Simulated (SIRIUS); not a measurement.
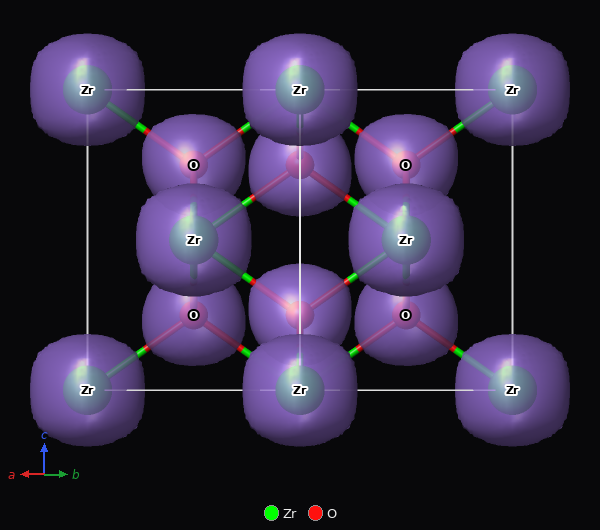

Figure 1: ZrO$_{2}$. Isosurface of the total electron density at 0.6 e/Å³ (purple), seen along [110]. Sticks mark near contacts.

Space group Fm-3m; a structure from a database of computed crystals, not necessarily the ambient phase.

Computed with SIRIUS, Kohn-Sham DFT of a periodic cell, PBEsol, all-electron FP-LAPW.

The calculation treats all electrons.

```
Zr O
1.0
     5.09015    0.00000    0.00000
     0.00000    5.09015    0.00000
     0.00000    0.00000    5.09015
Zr O
4 8
Direct
  0.00000 0.00000 0.00000
  0.50000 0.50000 0.00000
  0.50000 0.00000 0.50000
  0.00000 0.50000 0.50000
  0.75000 0.25000 0.25000
  0.25000 0.75000 0.25000
  0.25000 0.25000 0.75000
  0.75000 0.75000 0.75000
  0.25000 0.25000 0.25000
  0.75000 0.75000 0.25000
  0.75000 0.25000 0.75000
  0.25000 0.75000 0.75000
```

What does this surface tell about the bonding?

Answer. At this value the density breaks into separate islands. It bridges none of the near contacts. It is pinched off along the sampled Zr–O (2.20 Å) contacts. On the grid the lowest density along these lines, outside the cores, is 0.51 e/Å³ (Zr–O, 2.20 Å).

Cost: the PBEsol single point behind this (3 atoms in its input) took 2.6 min of wall time on one thread of Arm Neoverse V1. The host was shared, so the time is rough.
